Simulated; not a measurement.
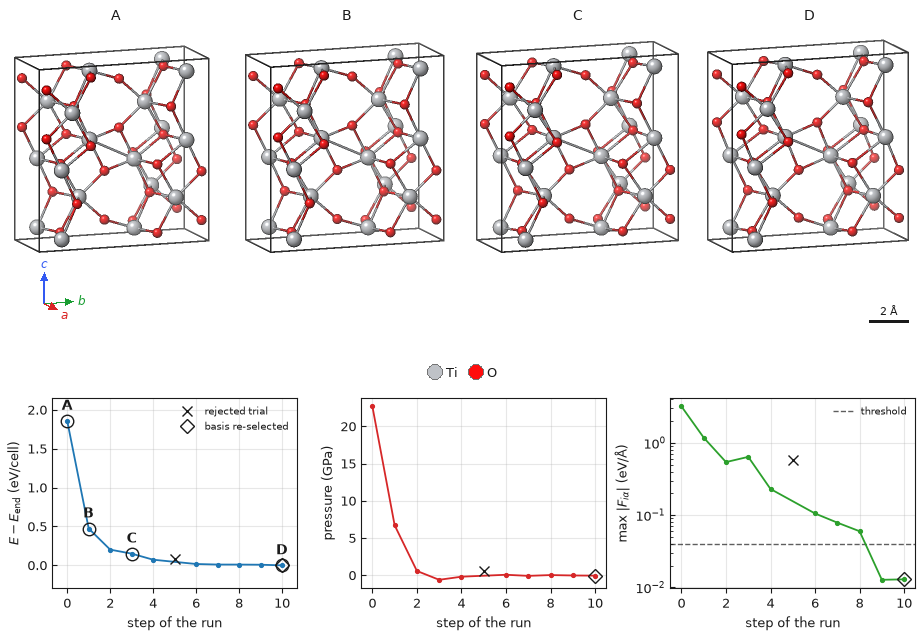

Frames of a relaxation of crystalline Ti₃O₅ (built on the database type) (coarse preliminary run), marked on the history of the run. The picture is a ball-and-stick view of the conventional cell (2 times the calculation's cell), seen slightly off an axis. Lengths and directions refer to the drawn axes.

Case: structure reported for this formula (Cmcm, No. 63).

These are results of an electronic-structure code, DFT r2SCAN, scalar-relativistic, plane waves, PAW, not measurements.

Input file:
```yaml
crystal:
  lattice:
    - [1.8735, -4.7325, 0.0]
    - [1.8735, 4.7325, 0.0]
    - [0.0, 0.0, 9.715]
  atoms:
    - { symbol: Ti, position: [0.868, 0.132, 0.061], spin: 0.33 }
    - { symbol: Ti, position: [0.132, 0.868, 0.561], spin: 0.33 }
    - { symbol: Ti, position: [0.132, 0.868, 0.939], spin: 0.33 }
    - { symbol: Ti, position: [0.868, 0.132, 0.439], spin: 0.33 }
    - { symbol: Ti, position: [0.805, 0.195, 0.75], spin: 0.77 }
    - { symbol: Ti, position: [0.195, 0.805, 0.25], spin: 0.77 }
    - { symbol: O, position: [0.696, 0.304, 0.562] }
    - { symbol: O, position: [0.304, 0.696, 0.062] }
    - { symbol: O, position: [0.304, 0.696, 0.438] }
    - { symbol: O, position: [0.696, 0.304, 0.938] }
    - { symbol: O, position: [0.957, 0.043, 0.616] }
    - { symbol: O, position: [0.043, 0.957, 0.116] }
    - { symbol: O, position: [0.043, 0.957, 0.384] }
    - { symbol: O, position: [0.957, 0.043, 0.884] }
    - { symbol: O, position: [0.223, 0.777, 0.75] }
    - { symbol: O, position: [0.777, 0.223, 0.25] }
basis:
  ecutwfc: 500
kpoints:
  mp_grid: { grid: [6, 6, 2] }
hamiltonian:
  xc: r2scan
scf:
  occupations: { method: gaussian, width: 0.1 }
  lower_state_search: "off"
output:
  forces: true
  stress: true
  eigenvalues: true
  populations: true
magnetization:
  spin_polarized: true
relax:
  adjacent_minimum: "off"
  f_tol: 0.04
  max_steps: 70
  cell: { stress_tol: 0.4 }
```

Run as
```bash
dft run input.yaml --threads 1 --pin off --max-ram 3072MiB --backend cpu --events-out ev --progress --plain --runs-dir out
```

**What happens along the run?**

The energy falls by 1.859 eV per cell of the calculation in 8 accepted moves (10 points after the start). Largest force component: 3.2 eV/Å at the start, 0.013 eV/Å at the end. The pressure goes from 22.69 to −0.05 GPa. The line search rejected the trial step at point 5 of the run, counted from 0. At 1 point the geometry stayed and the basis and grid were re-selected for the new cell (energy shift of 8.2 meV per cell of the calculation at most each time). The largest moves relative to the cell, 0.14 Å, are those of O7, O8, O9 and O10. O7 goes along [0 3 1]. By element the largest moves are O 0.14 Å, Ti 0.05 Å. Cell: a 3.747 → 3.758 Å (+0.3 %), b 9.465 → 9.817 Å (+3.7 %), c 9.715 → 10.009 Å (+3.0 %). Volume +7.2 %. Among the contacts that change: Ti1–O10 2.019 → 2.232 Å, Ti1–O12 1.740 → 1.901 Å, Ti1–O16 2.028 → 2.151 Å, Ti1–Ti3 3.147 → 3.239 Å. Bond angles that change, for instance: O8–Ti6–O9 121.1° → 115.5°, Ti2–O13–Ti4 98.2° → 92.7°, Ti4–O7–Ti5 96.8° → 91.9°. The space group stays Cmcm (No. 63). Energy changes below include the shifts from bases selected anew. From step 0 to 1: O atoms move most (0.05 Å), volume +5.3 %, energy −1.385 eV per cell of the calculation. From step 1 to 3: O atoms move most (0.08 Å), volume +2.6 %, energy −0.323 eV per cell of the calculation. From step 3 to 10: Ti atoms move most (0.10 Å), volume −0.8 %, energy −0.151 eV per cell of the calculation.

Run time: the r2SCAN cell relaxation behind this (16 atoms in its input) took 31 min (wall time) on one thread of Arm Neoverse V2, with a peak memory of 1.4 GiB. The host was shared with other jobs. The program was a development build.
